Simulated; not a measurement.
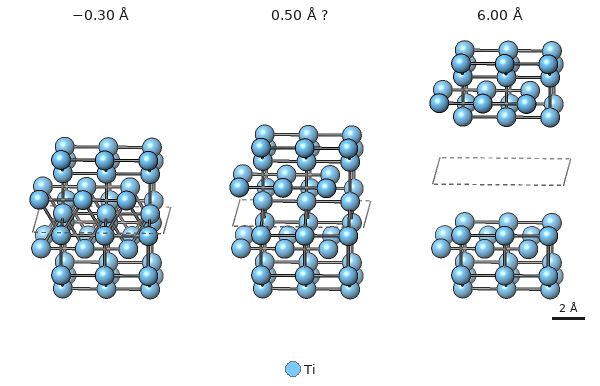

A crystal of Ti (P6/mmm): the crystal is pulled apart rigidly along the normal of the (1 0 0) plane of the conventional cell, at a cut between a plane of Ti below and one of Ti above, 1.30 Å apart. One cut stands in each cell, which starts 15.6 Å high; nothing is relaxed, and the dashed outline marks the cut. A ball-and-stick model of the layers on both sides of the cut, seen from the side, nearly along the cut plane.

Level of theory: DFT PBEsol, scalar-relativistic, plane waves, PAW. Set-up: plane-wave cutoff 420 eV; k-point mesh 10 × 17 × 3; occupations gaussian; smearing width 0.15 eV; no spin polarisation. Energies (free energies at the smearing named) are counted from the relaxed crystal.

```tsv
opening (Å)	ΔE per area (J/m²)
−0.30	0.444
0.00	0.000
0.25	0.191
0.50	?
1.00	1.755
1.50	2.790
2.00	3.584
3.00	4.471
4.50	4.863
6.00	4.915
```

Q: Estimate the missing energy from the other rows, and compare with the calculation.

A: A straight line between the two neighbours gives 0.712 J/m². A cubic through the four nearest rows (0.00, 0.25, 1.00, 1.50) gives, with Lagrange weights, (−0.3333)(0.000) + (1.0667)(0.191) + (0.3333)(1.755) + (−0.0667)(2.790) = 0.603 J/m². The calculation gives 0.634 J/m², so the cubic is 0.031 J/m² too low and the straight line 0.078 J/m² too high, as the curve bends upwards here.

The whole profile:

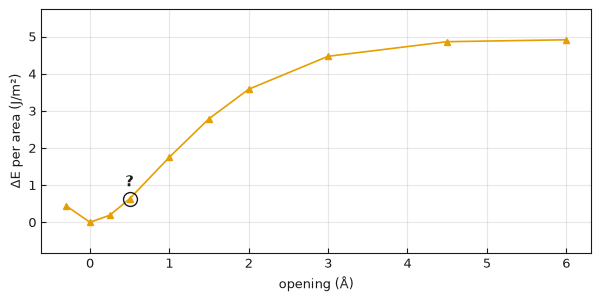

Run times: 10 of the runs behind this (PBEsol single point; inputs of 12 atoms) took 61 to 98 s of wall time each (median 74 s), on 2 threads of Arm Neoverse V1. Launch command: `dft run input.yaml --threads 2 --pin off --max-ram 5120MiB --backend cpu --events-out ev --progress --plain --runs-dir out`. The hosts were shared with other jobs. The program was a development build.
